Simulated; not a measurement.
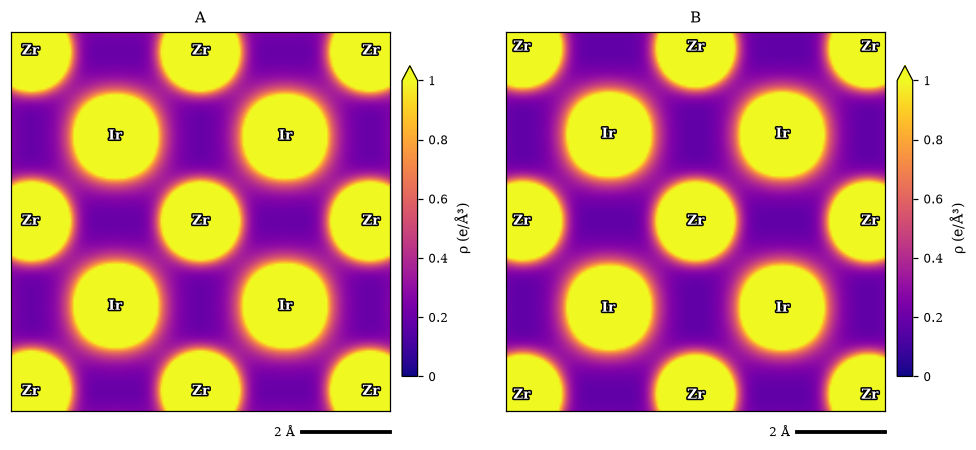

ZrIr$_{3}$. The valence pseudo-density of two cells that differ in size, on the (100) plane of each (indices in the axes of the calculation cell), at one length scale and on one colour scale: B has 15.3 Å³ an atom and A 14.3.

Computed with DFT PBE, scalar-relativistic, plane waves, PAW.

Core electrons are frozen (PAW), and the valence fields are smoothed inside the atomic spheres.

The larger cell:

```yaml
crystal:
  lattice:
    - [3.94000, 0.00000, 0.00000]
    - [0.00000, 3.94000, 0.00000]
    - [0.00000, 0.00000, 3.94000]
  atoms:
    - { symbol: Zr, position: [0.00000, 0.00000, 0.00000] }
    - { symbol: Ir, position: [0.00000, 0.50000, 0.50000] }
    - { symbol: Ir, position: [0.50000, 0.00000, 0.50000] }
    - { symbol: Ir, position: [0.50000, 0.50000, 0.00000] }
```

The smaller cell: a = 3.854 Å, b = 3.854 Å, c = 3.854 Å, α = 90.00°, β = 90.00°, γ = 90.00°.

> What does the compression do to the bonding and the properties?

From the larger cell to the smaller, the shortest Zr–Ir contact goes from 2.79 to 2.73 Å, and the density at its midpoint from 0.35 to 0.39 e/Å³; the pressure goes from 8 to 32 GPa.

Of two timed runs behind this (PBE single point; inputs of 4 atoms), the shorter needed 7.2 s of wall time and the longer 8 s, on one thread of Intel Xeon Platinum 8259CL (Skylake/Cascade Lake). Launch command: `dft run input.yaml --threads 1 --pin off --max-ram 2560MiB --backend cpu --events-out ev --progress --plain --runs-dir out`. The hosts were shared, and the program was a development build.
